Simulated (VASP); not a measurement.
Input of the run:

POSCAR:
```
PtS
1.0
    3.4944617300      0.0000000000      0.0000000000
    0.0000000000      3.4944617300      0.0000000000
    0.0000000000      0.0000000000      6.1162938900
Pt S
2 2
Direct
    0.0000000000      0.5000000000      0.0000000000
    0.5000000000      0.0000000000      0.5000000000
    0.0000000000      0.0000000000      0.2500000000
    0.0000000000      0.0000000000      0.7500000000
```

INCAR.step1:
```
SYSTEM = PtS
ALGO = Normal ; EDIFF = 1E-6
ENCUT = 520 ; GGA = PE
ISIF = 2 ; ISMEAR = 0
LASPH = .True. ; LCHARG = .True.
LMAXMIX = 4 ; LREAL = .False.
LWAVE = .False. ; NBANDS = 24
NELM = 100 ; PREC = Accurate
SIGMA = 0.02
```

KPOINTS.step1:
```
k-points
0
Gamma
  8 8 5
  0 0 0
```

INCAR.step2:
```
SYSTEM = PtS
ALGO = Normal ; EDIFF = 1E-6
ENCUT = 520 ; GGA = PE
ICHARG = 11 ; ISIF = 2
ISMEAR = -5 ; LASPH = .True.
LCHARG = .False. ; LMAXMIX = 4
LORBIT = 10 ; LREAL = .False.
LWAVE = .False. ; NBANDS = 24
NEDOS = 1001 ; NELM = 100
PREC = Accurate ; SIGMA = 0.02
```

KPOINTS.step2:
```
k-points
0
Gamma
  12 12 8
  0 0 0
```

System: PtS, space group P4_2/mmc (No. 131), 4 atoms in the cell.

Method: PBE, VASP PAW PBE potentials, release 64 (Pt, S), no spin polarisation, no spin-orbit coupling, 8×8×5 k mesh in the self-consistent step, 520 eV cutoff (VASP 6.6.1).

What will the density of states look like?

There is a gap; over the k points computed it is 0.40 eV. By projected weight, the top eV of the valence band is Pt (84 %) and S (16 %); the bottom eV of the conduction band is Pt (74 %) and S (26 %). The tallest peak in the window is at −2.6 eV; by projected weight it is Pt almost alone (inside the spheres).

The density of states was taken on a 12×12×8 mesh with the tetrahedron method. Spin-orbit coupling is left out, which matters for Pt. LDA, GGA and most meta-GGA functionals understate gaps. The cell comes from a database of computed structures, and whether it is the stable form of this composition wasn't checked.

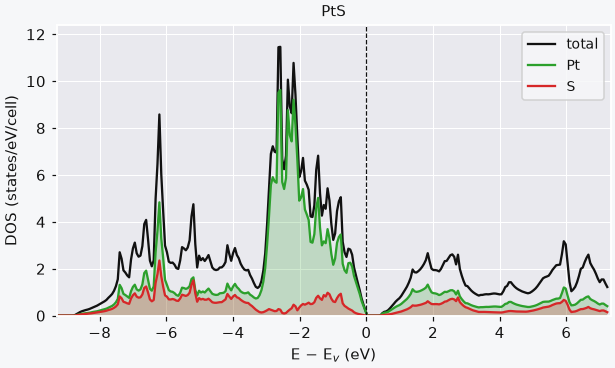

Density of states. Energies are counted from the top of the valence band. The partial curves are projected inside the PAW spheres; the rest of the total lies in parts that aren't drawn and between the spheres.

The VASP run behind this (4 atoms in its input) took 2.9 min (wall time) on one MPI rank of Intel Xeon Platinum 8488C (Sapphire Rapids). Launch command: `mpirun -np 1 vasp_std > vasp.out`. The host was shared with other jobs.
